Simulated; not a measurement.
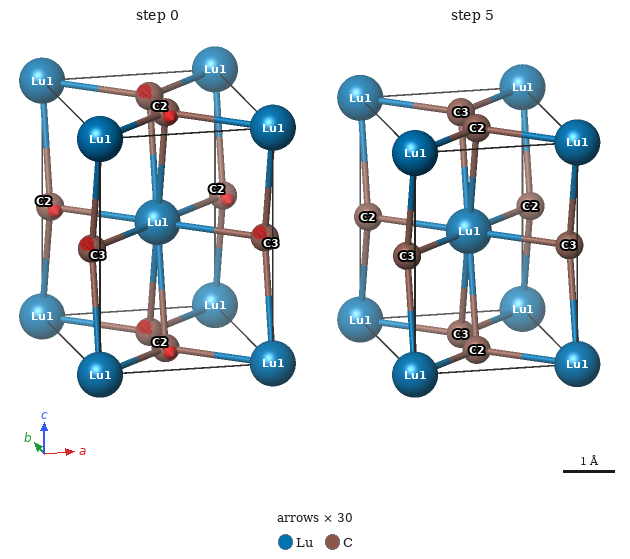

The structure of solid LuC₂ (set up in Immm) before (left) and after (right) a relaxation, at one scale. The red arrows give the displacements (the part carried along by the change of the cell is left out), magnified 30 times.

The picture is a ball-and-stick view of the conventional cell (2 times the calculation's cell), seen slightly off an axis. Lengths and directions refer to the drawn axes.

The run lets cell and atoms move.

Computed with an electronic-structure code, Kohn-Sham DFT of a periodic cell, r2SCAN, built-in PAW.

Input
```yaml
crystal:
  lattice:
    - [-1.7780461642, 2.3367538595, 2.431506]
    - [1.7780461642, -2.3367538595, 2.431506]
    - [1.7780461642, 2.3367538595, -2.431506]
  atoms:
    - { symbol: Lu, position: [0.0, 0.0, 0.0] }
    - { symbol: C, position: [0.359785, 0.5, 0.859785] }
    - { symbol: C, position: [0.640215, 0.5, 0.140215] }
hamiltonian:
  xc: r2scan
  pseudopotentials: { kind: paw }
kpoints:
  mp_grid: { grid: [9, 9, 9] }
scf:
  occupations: { method: fermi_dirac, width: 0.05 }
output:
  forces: true
  stress: true
  eigenvalues: true
  write_density: true
  write_potential: true
  elf: true
  volumetric_format: npy
relax:
  f_tol: 0.01
  max_steps: 40
  cell: { stress_tol: 0.05, p_target: 30.0 }
```

Run as
```bash
dft run input.yaml --threads 2 --pin off --max-ram 5632MiB --backend cpu --events-out ev --progress --plain --runs-dir out
```

**What changed between the two?**

The largest moves relative to the cell, 0.021 Å, are those of C2 and C3. C2 goes along −b. Lu stays in place. The drawn cell changes as follows: a 3.556 → 3.339 Å (−6.1 %), b 4.674 → 4.423 Å (−5.4 %), c 4.863 → 4.573 Å (−6.0 %); the volume changes by −16.4 %. Among the contacts that change: Lu1–Lu1 3.812 → 3.592 Å, Lu1–Lu1 (another image) 3.556 → 3.339 Å, Lu1–C2 2.447 → 2.292 Å, Lu1–C2 (another image) 2.518 → 2.375 Å. The space group stays Immm (No. 71). Over 4 accepted moves (5 points after the start) the energy rises by 0.497 eV per cell of the calculation. With the target pressure of 30 GPa, the enthalpy E + pV changes by −0.747 eV per cell of the calculation. The largest force component goes from 0.64 to 0.0034 eV/Å. The pressure goes from −2.39 to 30.02 GPa. At 1 point the geometry stayed and the basis and grid were re-selected for the new cell (energy shift of 2.7 meV per cell of the calculation at most each time).

The r2SCAN cell relaxation behind this (3 atoms in its input) needed 45 s of wall time on 2 threads of Arm Neoverse V2, with a peak memory of 0.55 GiB. The host was shared, and the program was a development build.
